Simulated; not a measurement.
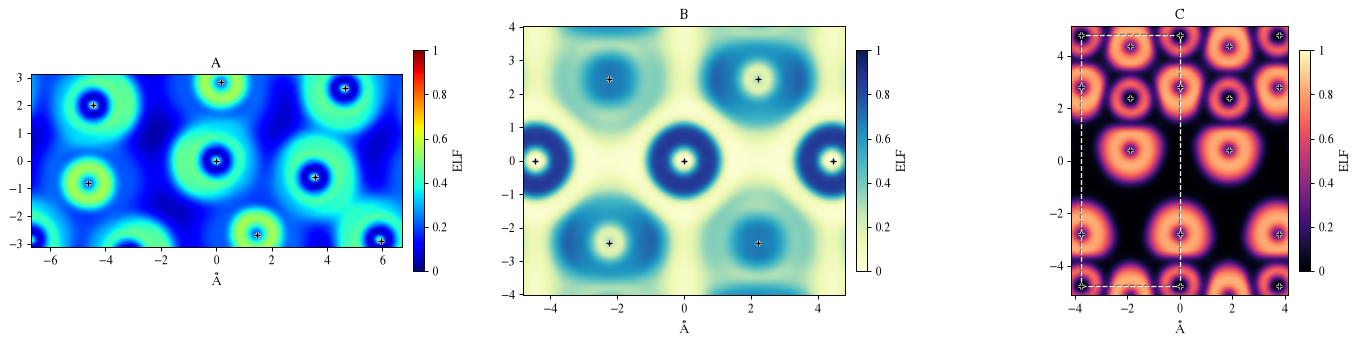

The ELF of 3 systems, each on a plane through atoms (crosses mark nuclei in the plane).

The calculation used DFT PBEsol, scalar-relativistic, plane waves, PAW.

System 1: Bi$_{2}$Pd, the (010) plane of the conventional cell. Space group C2/m.

```
CELL_PARAMETERS angstrom
12.67769 0.00000 -0.06065
0.00000 4.25170 0.00000
-1.25414 0.00000 5.53160
ATOMIC_POSITIONS crystal
Bi 0.15760 0.00000 0.31671
Bi 0.65760 0.50000 0.31671
Bi 0.34240 0.50000 0.68329
Bi 0.84240 0.00000 0.68329
Bi 0.07261 0.50000 0.79263
Bi 0.57261 0.00000 0.79263
Bi 0.42739 0.00000 0.20737
Bi 0.92739 0.50000 0.20737
Pd 0.22369 0.00000 0.83255
Pd 0.72369 0.50000 0.83255
Pd 0.27631 0.50000 0.16745
Pd 0.77631 0.00000 0.16745
```

System 2: TiO$_{2}$, the (010) plane of the conventional cell. Space group I4₁/amd; computed without spin polarisation.

```
Ti O
1.0
     3.76978    0.00000    0.00000
     0.00000    3.76978    0.00000
     0.00000    0.00000    9.55173
Ti O
4 8
Direct
  0.00000 0.00000 0.00000
  0.50000 0.50000 0.50000
  0.00000 0.50000 0.25000
  0.50000 0.00000 0.75000
  0.00000 0.00000 0.20753
  0.50000 0.50000 0.70753
  0.00000 0.50000 0.45753
  0.50000 0.00000 0.95753
  0.00000 0.50000 0.04247
  0.50000 0.00000 0.54247
  0.00000 0.00000 0.79247
  0.50000 0.50000 0.29247
```

System 3: SrAsPt, the (110) plane of the conventional cell. Space group P6₃/mmc; a structure from a database of computed crystals, not necessarily the ambient phase.

> Which map belongs to which system?

Panel A is system 1, Bi$_{2}$Pd: the plane holds Bi and Pd. Bi–Pd (2.86 Å): the ELF is about 0.30 at the midpoint (no shared electron pair shows on this line). Panel B is system 3, SrAsPt: the plane holds Sr, As and Pt. Sr–As (3.31 Å): the ELF is about 0.15 at the midpoint: no localised pair shows between them. Panel C is system 2, TiO$_{2}$: the plane holds Ti and O. Ti–O (1.93 Å): the ELF peaks at about 0.80 in the valence shell of O, 0.6 Å from its nucleus, and is about 0.20 at the midpoint (no shared electron pair shows on this line).

Cost: 3 timed runs behind this (PBEsol cell relaxation; inputs of 6 atoms) took 17 to 95 s of wall time each, on 2 to 8 threads of AMD EPYC 9R14 (Zen 4) or Arm Neoverse V1. Launch command of the longest: `dft run input.yaml --threads 4 --pin off --max-ram 10240MiB --backend cpu --events-out ev --progress --plain --runs-dir out`. The hosts were shared with other jobs. The program was a development build.
